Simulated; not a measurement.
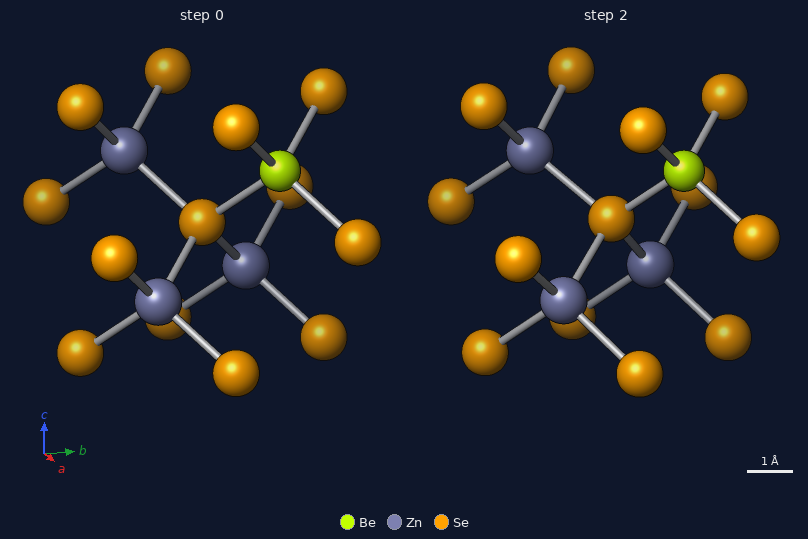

The structure of a defect cell of composition BeZn15Se16 before (left) and after (right) a relaxation, at one scale.

A ball-and-stick model of the atoms within 4.2 Å of the atom that moves most (axes of the conventional cell (2 times the calculation's cell) (origin shifted)), seen slightly off an axis. Lengths and directions refer to the drawn axes.

The calculation used DFT PBEsol, scalar-relativistic, plane waves, PAW. Set-up: plane-wave cutoff 420 eV; k-point mesh 2 × 2 × 2; occupations gaussian; smearing width 0.02 eV; mesh shifted by (0.5, 0.5, 0.5); no spin polarisation; atoms relaxed in a fixed cell; force threshold 0.03 eV/Å; at most 40 steps.

Question: Describe what moved and what it gained.

Answer: The energy falls by 0.378 eV per cell of the calculation in 2 geometry steps. The largest force component goes from 0.61 to 0.011 eV/Å. The largest moves, 0.16 Å, are those of Se atoms. By element the largest moves are Se 0.16 Å, Zn 0.04 Å. Be stays in place. The lattice vectors keep their values. Near-neighbour distances that change, for instance: Be–Se 2.439 → 2.274 Å, Se–Zn 2.439 → 2.463 Å. Among the angles between lasting bonds that change: Se–Zn–Se 109.5° → 112.9°, Zn–Se–Zn 109.5° → 106.3°, Be–Se–Zn 109.5° → 112.4°. Cost: 39 s on 8 threads of Arm Neoverse V1 (shared host), peak memory 2.2 GiB.
